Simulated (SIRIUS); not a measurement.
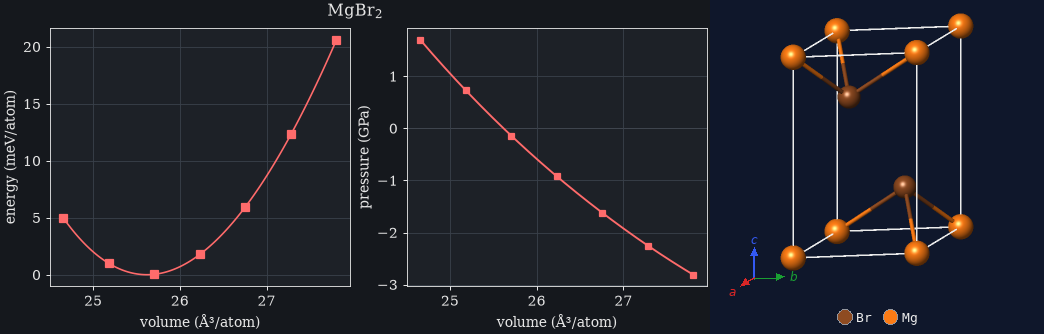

Method: plane-wave DFT, no spin polarisation; energies at scaled volumes of the given cell, shape and fractions fixed, counted from the fit's minimum, third-order Birch-Murnaghan fit (SIRIUS 7.12.0). Level: PBEsol.

- k mesh: 8×8×5
- occupations: Fermi–Dirac
- smearing width: 0.05 eV
- potentials: dojo sr pbesol 0.4.1 standard
- wave cutoff: 1152 eV
- density cutoff: 4606 eV

Cell as given: a = 3.810 Å, b = 3.810 Å, c = 6.260 Å, α = 90.00°, β = 90.00°, γ = 120.00°; 3 atoms.

Figure. Energy and pressure against volume for MgBr₂, space group P-3m1 (No. 164). The conventional cell is drawn beside the plot.

A third-order Birch–Murnaghan fit gives V0 = 25.62 Å³/atom, B0 = 41 GPa and B′ = 4.4. The energy is 4.96 meV/atom at volume 24.66 Å³/atom and 20.60 meV/atom at 27.81 Å³/atom; the lowest computed point is at volume 25.71 Å³/atom (0.04 meV/atom), in a single well. The pressure falls from 1.70 GPa at volume 24.66 Å³/atom to −2.81 GPa at 27.81 Å³/atom, and changes sign near 25.62 Å³/atom.

Note: the atomic fractions, and in a volume scan the shape, are frozen while scaling, which makes layered, chain and framework solids too stiff.

Time and hardware: the PBEsol equation of state behind this (3 atoms in its input) took 4.6 min of wall time on 4 threads of AMD EPYC 7R43 (Zen 3). The host was shared, so the time is rough.
